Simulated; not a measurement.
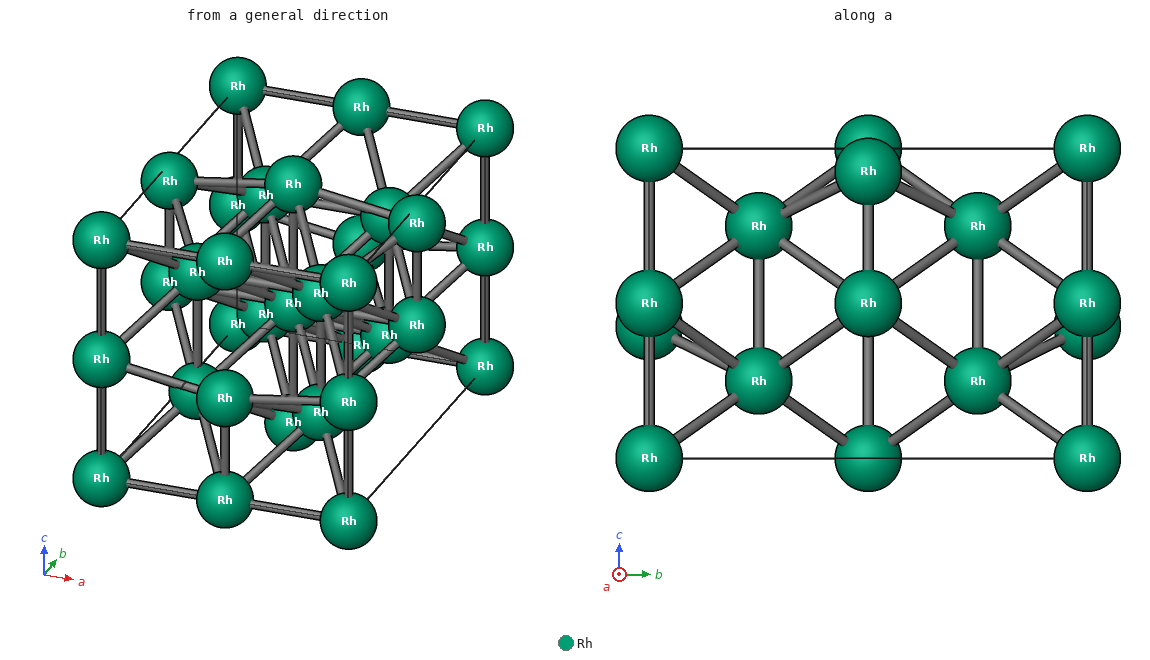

A ball-and-stick rendering, viewed from a general direction and along the a axis. One conventional unit cell is framed, with atoms on its boundary repeated.

Size of the cell: a = 5.378 Å, b = 7.606 Å, c = 5.378 Å, α = 90.00°, β = 90.00°, γ = 90.00°.

The bonds drawn are Rh–Rh up to 2.81 Å (cut-off distances).

The composition is Rh.

Question: To which lattice type does it belong?

Answer: Body-centred orthorhombic.

Question: Which of the 230 space groups is it?

Answer: Imm2 (No. 44), with Rh on 2b, Rh on 2b, Rh on 8e, Rh on 2a and Rh on 2a.

Question: How do the bonded atoms link up through the crystal?

Answer: The bonds build a three-dimensional framework.

Starting structure: a structure as deposited in the Crystallography Open Database. The cell was then strained or its atoms displaced on purpose. It went into a calculation with the program.

At this level of theory the run's own cell isn't at rest (compressed, at 12 GPa and force components up to 6.3 eV/Å), so its distances can differ from those at equilibrium, the more so the softer the solid.

Cost: a run of the PBE single point behind this (8 atoms in its input) took 73 s on 2 threads of Intel Xeon Platinum 8259CL (Skylake/Cascade Lake), with a peak memory of 1.8 GiB. The host was shared with other jobs. The program was a development build.
